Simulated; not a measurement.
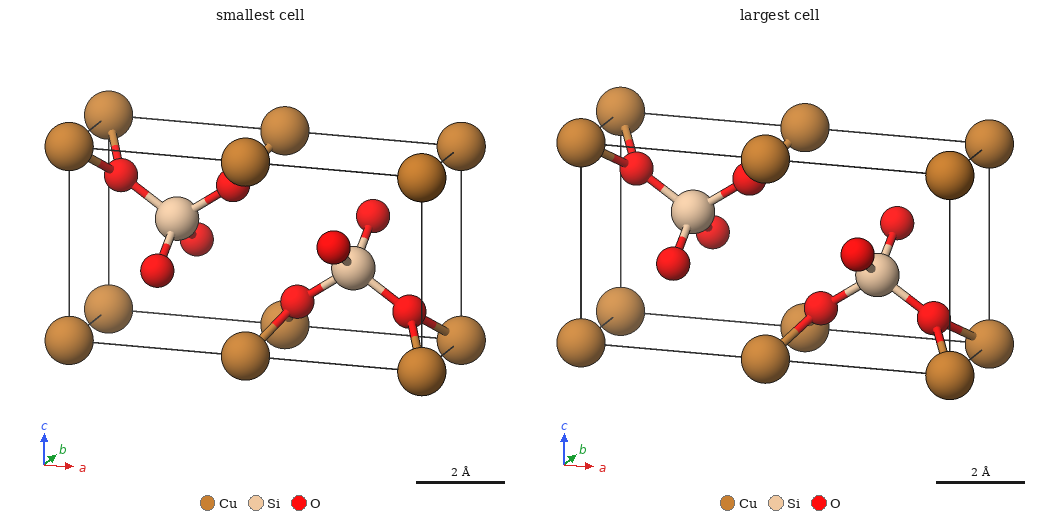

CuSiO₃, space group Pmma (No. 51), relaxed (cell and atoms, zero pressure) with four choices of dispersion term on top of PBEsol; the smallest and the largest of the relaxed conventional cells are drawn to one scale (sticks follow a distance rule). The start was a structure listed in the Materials Project.

Alike in all runs: unnamed code; functional PBEsol; potentials built-in PAW; cutoff 420 eV; k mesh 3 × 9 × 6 on the run's cell of 10 atoms; occupations fermi-dirac, width 0.05 eV; no spin polarisation; no spin-orbit coupling. All runs are metallic.

| level | volume (Å³/atom) | a (Å) | b (Å) | c (Å) |
| --- | --- | --- | --- | --- |
| D3(BJ) | 11.17 | 8.509 | 2.852 | 4.603 |
| D3(BJ)-ATM | ? | ? | ? | ? |
| none | 12.08 | 8.900 | 2.859 | 4.750 |
| D4 | 11.31 | 8.583 | 2.854 | 4.615 |

Q: What does D3(BJ)-ATM give?

A: Volume 11.28 Å³/atom; a 8.565 Å; b 2.853 Å; c 4.615 Å. That is between D3(BJ) and D4 in volume.

Q: Order the levels by the relaxed volume, smallest first.

A: D3(BJ) (11.17 Å³/atom), D3(BJ)-ATM (11.28 Å³/atom), D4 (11.31 Å³/atom), none (12.08 Å³/atom). Rows within a few tenths of a per cent can't be told apart.

Caveat: the plane-wave basis is chosen anew once the cell has moved, so the energies of steps on either side of that aren't comparable; the run has no spin polarisation, though such a crystal can be magnetic; the relaxed volumes lie -11 to -4 % from the starting cell; pairwise dispersion terms can overbind metals strongly.

Cost: 4 timed runs behind this (inputs of 10 atoms) took 24 to 27 s of wall time each, on 4 threads of AMD EPYC 9R45 (Zen 5). For example: PBEsol cell relaxation, 24 s; PBEsol+D4 cell relaxation, 25 s; PBEsol+D3(BJ) cell relaxation, 27 s. Launch command: `dft run input.yaml --threads 4 --pin off --max-ram 11264MiB --backend cpu --events-out ev --progress --plain --runs-dir out`. This isn't a like-for-like benchmark. The hosts were shared with other jobs. The program was a development build.
